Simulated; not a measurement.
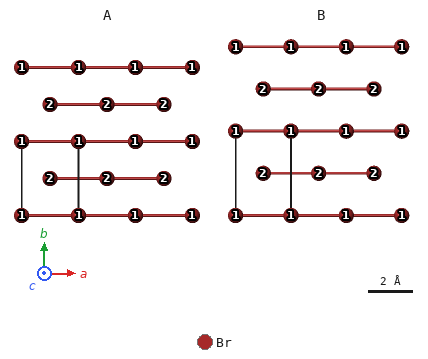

Two geometries of a crystal of Br (set up in Immm), drawn at one scale. One is the start of a relaxation, the other its converged end. The picture is a ball-and-stick view of the cell of the calculation, repeated 3 × 2 × 1 with one cell outlined, seen along the c axis.

All numbers below come from an electronic-structure code, DFT PBE, scalar-relativistic, plane waves, PAW. (plane-wave cutoff 420 eV; k-point mesh 16 × 12 × 6; occupations gaussian; smearing width 0.1 eV; no spin polarisation; cell relaxed at fixed c, angles; force threshold 0.008 eV/Å; at most 40 steps)

**Which one is relaxed?**

Structure B is the relaxed one. Case: uniaxial strain along c of -1.0 %; a, b and atoms relaxed. After 7 accepted moves (10 points after the start) the energy has fallen by 12.0 meV per atom. All forces vanish by symmetry, so only the cell relaxes. Pressure: −0.28 GPa at the start and −0.01 GPa at the end. The line search rejected the trial step at point 5 of the run, counted from 0. At 2 points the geometry stayed and the basis and grid were re-selected for the new cell (energy shift of 0.5 meV per atom at most each time). The atoms keep their places relative to the cell (all moves are under 0.005 Å). The volume changes by +10.8 %, with a 2.624 → 2.551 Å (−2.8 %), b 3.411 → 3.888 Å (+14.0 %), c unchanged at 8.788 Å. Near-neighbour distances that change, for instance: Br1–Br1 2.624 → 2.551 Å. The space group stays Immm (No. 71).

Time and hardware: the PBE cell relaxation behind this (2 atoms in its input) needed 1.9 min (wall time) on one thread (processor not recorded). The program was a development build.
